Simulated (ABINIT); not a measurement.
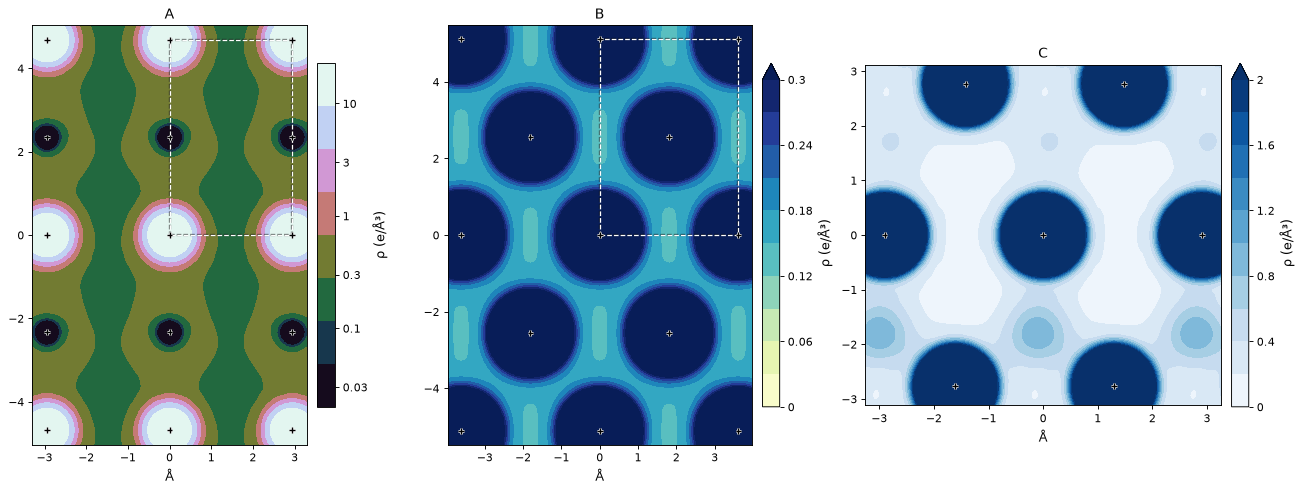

The valence electron density of 3 systems, each on a plane through atoms (crosses mark nuclei in the plane).

Level of theory: ABINIT 10.8.3, Kohn-Sham DFT of a periodic cell, PBE, JTH PAW PBE v2.0.

System 1: SiNi, the (010) plane of the conventional cell. Space group Pmmn; a cell that goes back to a database of computed crystals (as listed there, or changed since), not necessarily the ambient phase; computed pressure about 7 GPa in this cell; spin-polarised.

```
CELL_PARAMETERS angstrom
2.94277 0.00000 0.00000
0.00000 3.28033 0.00000
0.00000 0.00000 4.67745
ATOMIC_POSITIONS crystal
Ni 0.50000 0.50000 0.34250
Ni 0.00000 0.00000 0.65750
Si 0.50000 0.50000 0.84314
Si 0.00000 0.00000 0.15686
```

System 2: CuO, the (101) plane of the conventional cell. Space group P1; not relaxed (largest force 1.3 eV/Å); computed pressure about 7 GPa in this cell.

```
Cu O
1.0
    -2.34465    1.71340    0.00000
    -2.34465   -1.71340    0.00000
    -0.86055    0.00000    5.05944
Cu O
2 2
Direct
  0.98790 0.51640 0.99524
  0.49486 0.99258 0.49728
  0.43408 0.58828 0.26099
  0.58945 0.42012 0.75814
```

System 3: Zr, the (11̄0) plane of the conventional cell. Space group Im-3m; computed pressure about −3 GPa in this cell.

```
CELL_PARAMETERS angstrom
3.62000 0.00000 0.00000
0.00000 3.62000 0.00000
0.00000 0.00000 3.62000
ATOMIC_POSITIONS crystal
Zr 0.00000 0.00000 0.00000
Zr 0.50000 0.50000 0.50000
```

**Match each panel to its system.**

Panel A is system 1, SiNi: the plane holds Ni and Si. Si–Ni (2.34 Å): ρ is about 0.43 e/Å³ halfway. Panel B is system 3, Zr: the plane holds Zr. Zr–Zr (3.14 Å): ρ at the midpoint is about 0.17 e/Å³. Panel C is system 2, CuO: the plane holds Cu.

Timing: 3 timed runs behind this (PBE single point) took 3.3 s to 10 min of wall time each, on 4 MPI ranks of Arm Neoverse V1 or Arm Neoverse V2. Launch command: `mpirun --bind-to none -np 4 abinit run.abi > log 2>&1`. The hosts were shared, so the times are rough.
